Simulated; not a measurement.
## SrTiO$_{3}$: a changed input and its effect

System: SrTiO$_{3}$ (P4/mmm, 5 atoms in the cell).
Method of run A: DFT PBE, scalar-relativistic, plane waves, PAW, no spin polarisation.

The structure derives from an entry of the Crystallography Open Database. Text and figures count atoms from 1; the logs count them from 0 in places.

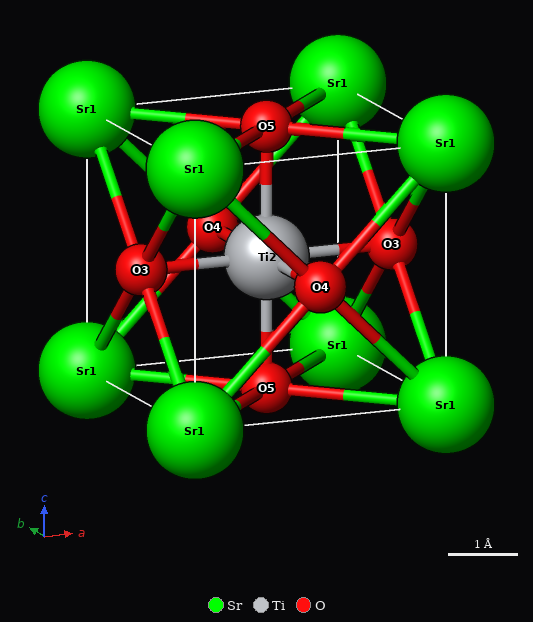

The input geometry (ball-and-stick view of the cell of the calculation, seen slightly off an axis; atoms are numbered from 1 in the order of the input). An atom can appear more than once, as a periodic image.

Input, run A:
```yaml
crystal:
  lattice:
    - [3.9954496217, 0.0, 0.0]
    - [0.0, 3.9954496217, 0.0]
    - [0.0, 0.0, 3.9364035682]
  atoms:
    - { symbol: Sr, position: [0.0, 0.0, 0.0] }
    - { symbol: Ti, position: [0.5, 0.5, 0.5] }
    - { symbol: O, position: [0.0, 0.5, 0.5] }
    - { symbol: O, position: [0.5, 0.0, 0.5] }
    - { symbol: O, position: [0.5, 0.5, 0.0] }
basis:
  ecutwfc: 420
kpoints:
  mp_grid: { grid: [8, 8, 8] }
hamiltonian:
  xc: pbe
scf:
  occupations: { method: gaussian, width: 0.05 }
output:
  forces: true
  stress: true
  eigenvalues: true
```

Launched with:
```bash
dft run input.yaml --threads 2 --pin off --max-ram 5120MiB --backend cpu --events-out ev --progress --plain --runs-dir out
```

Hardware: 2 threads of Intel Xeon (Granite Rapids), 32 GiB of memory available, shared host.

Output, shortened to warnings, some set-up lines, iterations and results (run A):
```
Basis set: ecut = 420 eV, 1229 PW (Γ), exchange–correlation on 54×54×54 points (8 copies of the dense FFT grid, shifted against one another)
Symmetry: 16 space group operations
k-points: 75 of 512
Initial density: superposition of atomic densities (neutral atoms: chi_scale 0, normalization atom), corrected by the library's trained network
[...]
SCF iter   1: F=—  HF=-7754.452242 eV  |F-HF|=—  |Δ(HF+E_count)|=         —  Δρ=1.91e-3  dr2=1.50e-3  ethr=1.77e-3  ⟨swp⟩=7.4  Hψ=9687  notcnv=0
SCF iter   2: F=—  HF=-7754.454525 eV  |F-HF|=—  |Δ(HF+E_count)|=   2.28e-3  Δρ=8.55e-4  dr2=2.26e-4  ethr=3.74e-6  ⟨swp⟩=3.2  Hψ=3949  notcnv=0  defer=3
SCF iter   3: F=—  HF=-7754.454655 eV  |F-HF|=—  |Δ(HF+E_count)|=   1.30e-4  Δρ=1.76e-4  dr2=1.87e-5  ethr=5.65e-7  ⟨swp⟩=2.4  Hψ=2563  notcnv=0  defer=3
SCF iter   4: F=—  HF=-7754.453969 eV  |F-HF|=—  |Δ(HF+E_count)|=   6.86e-4  Δρ=6.06e-5  dr2=3.32e-6  ethr=4.68e-8  ⟨swp⟩=2.0  Hψ=3181  notcnv=0  defer=3
SCF iter   5: F=—  HF=-7754.453969 eV  |F-HF|=—  |Δ(HF+E_count)|=   3.41e-7  Δρ=1.87e-5  dr2=2.86e-7  ethr=8.29e-9  ⟨swp⟩=2.0  Hψ=2010  notcnv=0  defer=3
SCF iter   6: F=-7754.453968 eV  HF=-7754.453968 eV  |F-HF|=2.23e-8  |Δ(HF+E_count)|=   6.20e-8  Δρ=7.51e-6  dr2=4.00e-8  ethr=2.50e-10  ⟨swp⟩=9.0  Hψ=8851  notcnv=0
SCF 1 converged in 6 iterations: F = -7754.453968 eV  dr2 = 4.00e-8
SCF converged after 6 iterations
Free energy (F): -7754.453968 eV
Harris-Foulkes:  -7754.453968 eV  (|F-HF|=2.23e-8)
Internal energy: -7754.453968 eV  (E = F + TS)
E sigma→0 (E₀):  -7754.453968 eV
Fermi energy:    10.145573 eV
--- Per-component energies (eV) ---
  E_band       = -234.576535
  E_kinetic    = 1042.463235
  E_local      = -2452.502621  (includes V_loc(G=0)·N_el)
  E_nonlocal   = 347.626665
  E_hartree    = 855.743627
  E_xc         = -495.073674
  E_vxc        = -570.333268  (∫ρ·V_xc dr)
  E_paw        = -4212.950595  (= ΣΔE_a)
  E_vpaw       = -313.324309  (= ΣTr[D̂ρ^β])
  E_aug_tail   = 0.007497  (compensation charges beyond the density's cutoff)
  E_ewald      = -2839.768103
  E_smearing   = -0.000000  (= −TS)
  E_closure    = 0.000000  (closes the sum)
  Σ components = -7754.453968   (vs F -7754.453968, Δ=0.00e0)
--- Forces (eV/Å), atoms counted from 1 ---
  atom   1  Sr     0.00000000     0.00000000     0.00000000
  atom   2  Ti    -0.00000000     0.00000000     0.00000000
  atom   3  O     -0.00000000    -0.00000000     0.00000000
  atom   4  O      0.00000000     0.00000000     0.00000000
  atom   5  O      0.00000000     0.00000000     0.00000000
  max |Σ_I F_I| component: 8.09e-29 eV/Å
--- Stress (GPa, compression-positive) ---
       -5.643600       0.000000       0.000000
        0.000000      -5.643600       0.000000
        0.000000       0.000000      -2.789624
  P = ⅓ Tr σ = -4.6923 GPa (-46.923 kbar)
```

For run B the input was changed thus:
```diff
-    - [0.0, 0.0, 3.9364035682]
+    - [0.0, 0.0, 3.8773575147]
+  symmetry: { detect: false }
+  algorithm: direct_min
```

Predict how the results change.

With the same functional and potentials, run B lies 0.5 meV per atom lower. The pressure goes from −4.69 to −2.18 GPa. The volume per atom goes from 12.57 to 12.38 Å³. The irreducible k-points go from 75 to 260.

Output, shortened to warnings, some set-up lines, iterations and results (run B):
```
Basis set: ecut = 420 eV, 1229 PW (Γ), exchange–correlation on 54×54×54 points (8 copies of the dense FFT grid, shifted against one another)
Symmetry: 1 space group operations
k-points: 260 of 512 (time reversal used)
Initial density: superposition of atomic densities (neutral atoms: chi_scale 0, normalization atom), corrected by the library's trained network
[...]
SCF iter   1: F=—  HF=-7754.454803 eV  |F-HF|=—  |Δ(HF+E_count)|=         —  Δρ=1.84e-3  dr2=9.54e-4  ethr=1.77e-3  ⟨swp⟩=7.2  Hψ=28687  notcnv=0
SCF iter   2: F=—  HF=-7754.456744 eV  |F-HF|=—  |Δ(HF+E_count)|=   1.94e-3  Δρ=8.01e-4  dr2=3.77e-4  ethr=2.39e-6  ⟨swp⟩=5.5  Hψ=23965  notcnv=0  defer=66
SCF iter   3: F=—  HF=-7754.456657 eV  |F-HF|=—  |Δ(HF+E_count)|=   8.68e-5  Δρ=6.37e-4  dr2=1.94e-4  ethr=9.43e-7  ⟨swp⟩=4.2  Hψ=16766  notcnv=0  defer=49
SCF iter   4: F=—  HF=-7754.456603 eV  |F-HF|=—  |Δ(HF+E_count)|=   5.37e-5  Δρ=1.60e-4  dr2=2.16e-5  ethr=4.84e-7  ⟨swp⟩=2.3  Hψ=11899  notcnv=0  defer=7
SCF iter   5: F=—  HF=-7754.456599 eV  |F-HF|=—  |Δ(HF+E_count)|=   4.42e-6  Δρ=2.94e-5  dr2=2.95e-7  ethr=8.64e-10  ⟨swp⟩=4.8  Hψ=29900  notcnv=0  defer=2
SCF iter   6: F=-7754.456599 eV  HF=-7754.456599 eV  |F-HF|=2.39e-8  |Δ(HF+E_count)|=   9.92e-8  Δρ=7.58e-6  dr2=2.83e-8  ethr=7.36e-10  ⟨swp⟩=3.2  Hψ=14060  notcnv=0  defer=1
SCF 1 converged in 6 iterations: F = -7754.456599 eV  dr2 = 2.83e-8
  Residual-converged pass: ⟨swp⟩=4.0  Hψ=18644  notcnv=0  max |occ|·‖R‖ = 6.5e-6 eV (tolerance 6.7e-6 eV)  dr2=3.37e-8  dr2_onsite=1.78e-9  max |Δocc| = 6.5e-141
SCF converged after 6 iterations
Stability not checked: this state was not tested for a lower state beside it, because a direct minimisation reached the state, and no test of it is asked (direct_minimisation; see scf.lower_state_search)
Free energy (F): -7754.456599 eV
Harris-Foulkes:  -7754.456599 eV  (|F-HF|=2.39e-8)
Internal energy: -7754.456599 eV  (E = F + TS)
E sigma→0 (E₀):  -7754.456599 eV
Fermi energy:    10.359591 eV
--- Per-component energies (eV) ---
  E_band       = -226.351631
  E_kinetic    = 1044.206553
  E_local      = -2434.304526  (includes V_loc(G=0)·N_el)
  E_nonlocal   = 347.747971
  E_hartree    = 850.283644
  E_xc         = -495.529923
  E_vxc        = -570.958988  (∫ρ·V_xc dr)
  E_paw        = -4213.186496  (= ΣΔE_a)
  E_vpaw       = -313.623925  (= ΣTr[D̂ρ^β])
  E_aug_tail   = 0.007512  (compensation charges beyond the density's cutoff)
  E_ewald      = -2853.681334
  E_smearing   = -0.000000  (= −TS)
  E_closure    = -0.000000  (closes the sum)
  Σ components = -7754.456599   (vs F -7754.456599, Δ=0.00e0)
--- Forces (eV/Å), atoms counted from 1 ---
  atom   1  Sr     0.00000006     0.00000002     0.00000001
  atom   2  Ti    -0.00000006    -0.00000007    -0.00000003
  atom   3  O      0.00000002     0.00000000    -0.00000001
  atom   4  O      0.00000001     0.00000003    -0.00000000
  atom   5  O     -0.00000000    -0.00000000     0.00000001
  max |Σ_I F_I| component: 2.19e-8 eV/Å
--- Stress (GPa, compression-positive) ---
       -4.301190      -0.000000      -0.000000
       -0.000000      -4.301185       0.000000
       -0.000000       0.000000       2.055672
  P = ⅓ Tr σ = -2.1822 GPa (-21.822 kbar)
```

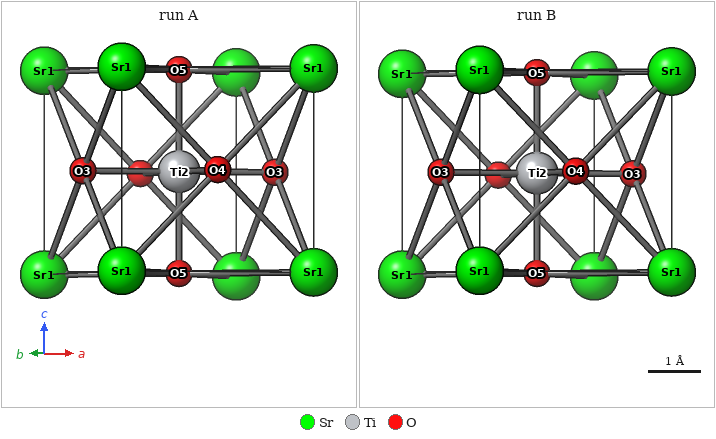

The two input geometries at one scale (ball-and-stick view of the cell of the calculation, seen at an oblique angle). No atom moves by more than 0.005 Å relative to the cell. The drawn cell changes as follows: a = b stay at 3.995 Å, c 3.936 → 3.877 Å (−1.5 %); the volume changes by −1.5 %. Among the contacts that change: Ti2–O5 1.968 → 1.939 Å, Sr1–O3 2.804 → 2.784 Å.

The two runs side by side:

| quantity | run A | run B |
| --- | --- | --- |
| outcome | converged | converged |
| free energy per atom (eV) | −1550.8908 | −1550.8913 |
| gap on the mesh (eV) | 1.76 | 1.77 |
| pressure (GPa) | −4.69 | −2.18 |
| volume per atom (Å³) | 12.57 | 12.38 |
| largest force (eV/Å) | 0.000 | 0.000 |
| SCF iterations | 6 | – |
| irreducible k-points | 75 | 260 |
| plane waves at Γ | 1229 | 1229 |
| wall time (shared host) | 1.7 s | 26 s |
